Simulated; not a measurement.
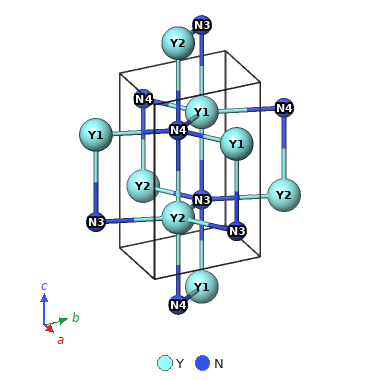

The system is YN (P6_3/mmc, No. 194; 4 atoms in the cell); the picture shows the reference structure. The cell is strained homogeneously, by one strain along x and y and another along z, with fractional coordinates fixed (x along [1 0 0], z along [0 0 1] of the conventional cell). Coordinates scanned: (1) strain along x and y; (2) strain along z. The scan uses a 5 × 5 grid. Energies: meV/atom, counted from the lowest grid point. The reference cell is the one listed in the database, not relaxed at this level. All numbers below come from an electronic-structure code, DFT PBE, scalar-relativistic, plane waves, PAW. Settings: cutoff 420 eV, k-mesh 9×9×6 in the order of the run's cell vectors, gaussian smearing 0.05 eV, no spin polarisation.

Its coordinates:

```xyz
4
Lattice="4.0399 0.0000 0.0000 -2.0199 3.4986 0.0000 0.0000 0.0000 4.9298" Properties=species:S:1:pos:R:3 pbc="T T T"
Y     0.0000    2.3324    3.6974
Y     2.0199    1.1662    1.2325
N     0.0000    2.3324    1.2325
N     2.0199    1.1662    3.6974
```

Range: strain along x and y from −5.0 to 5.0 %; strain along z from −5.0 to 5.0 %.

**What will the energy surface look like?**

The lowest grid point is at strain along x and y = 0.0 %, strain along z = 0.0 %. It is the only kind of minimum in the scanned range. The highest grid point, strain along x and y = −5.0 %, strain along z = −5.0 %, lies 162 meV/atom above the lowest. Round the minimum the valley is somewhat tilted: raising strain along x and y shifts the best value of strain along z downwards (coupling k₁₂/√(k₁₁k₂₂) about 0.4). The gap on the k-mesh is 0.7 eV at the lowest point and runs from 0.5 to 0.9 eV over the map.

```csv
"strain along z ↓, strain along x and y →",−5.0,−2.5,0.0,2.5,5.0
5.0,83,33,35,78,151
2.5,76,18,11,45,110
0.0,84,16,0,25,80
−2.5,110,32,7,22,67
−5.0,162,74,38,42,78
```

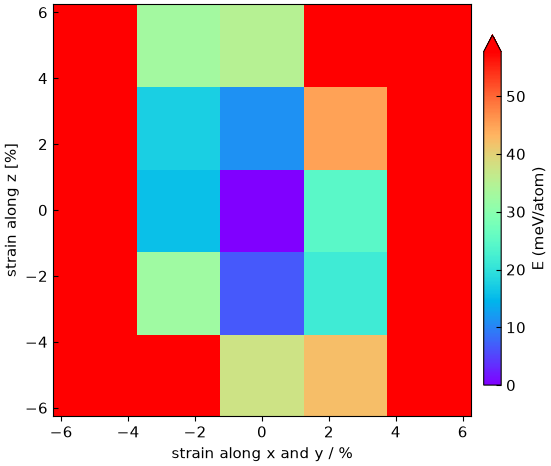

In the figure: one coloured cell a grid point, one colour for all values above the top of the scale.
